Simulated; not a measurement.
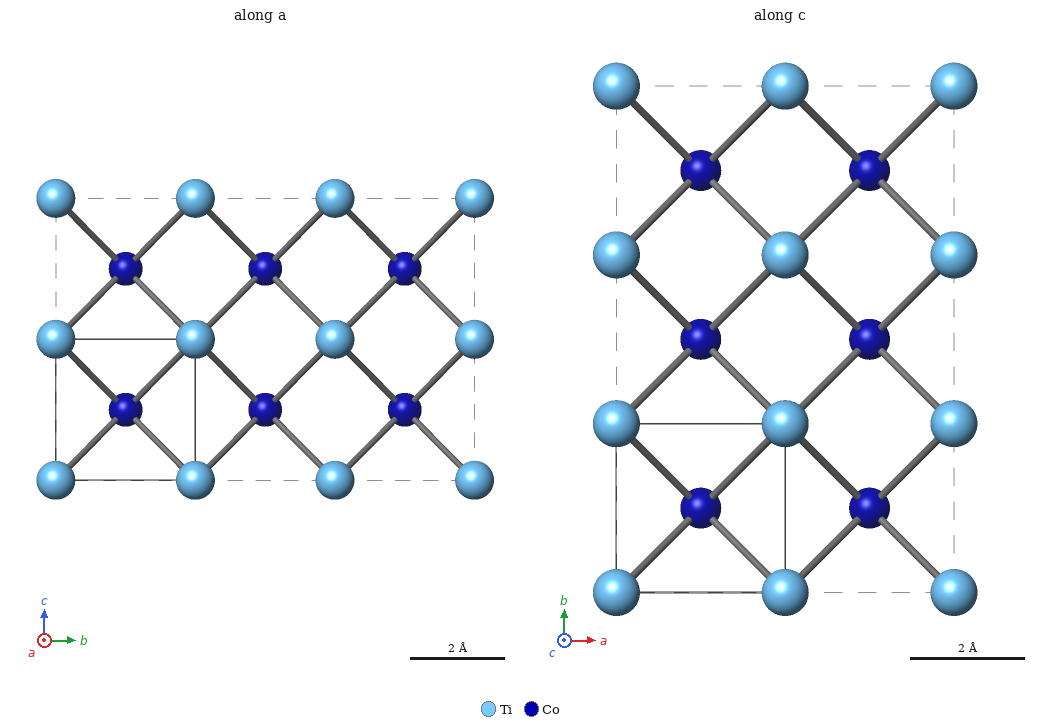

The crystal in a ball-and-stick representation, seen along the a axis and along the c axis. Solid lines give the unit cell, repeated here 2×3×2 times.

TiCo, a = 2.99 Å, b = 2.99 Å, c = 3.02 Å, α = 90.00°, β = 90.00°, γ = 90.00°.

Method used: DFT PBE, scalar-relativistic, plane waves, PAW. It ran with plane waves to 420 eV, 18×18×18 k-mesh, Gaussian smearing of 0.1 eV, collinear spins. The state is ferromagnetic, in a cell of 2 atoms.

> How large a gap does the method give, if there is one?

No gap: in this calculation bands cross the Fermi level.

> How far is the cell from zero pressure?

The computed pressure is -1.7 GPa (stretched: it would shrink). The stress isn't hydrostatic: its largest component is 2.6 GPa in size.

Origin of the cell: a structure listed in the Materials Project. Later steps of the study changed the cell or its atoms. A calculation with the program used it as input.

The PBE single point behind this (2 atoms in its input) needed 59 s (wall time) on one thread of Intel Xeon Platinum 8259CL (Skylake/Cascade Lake), with a peak memory of 0.79 GiB. The host was shared, and the program was a development build.
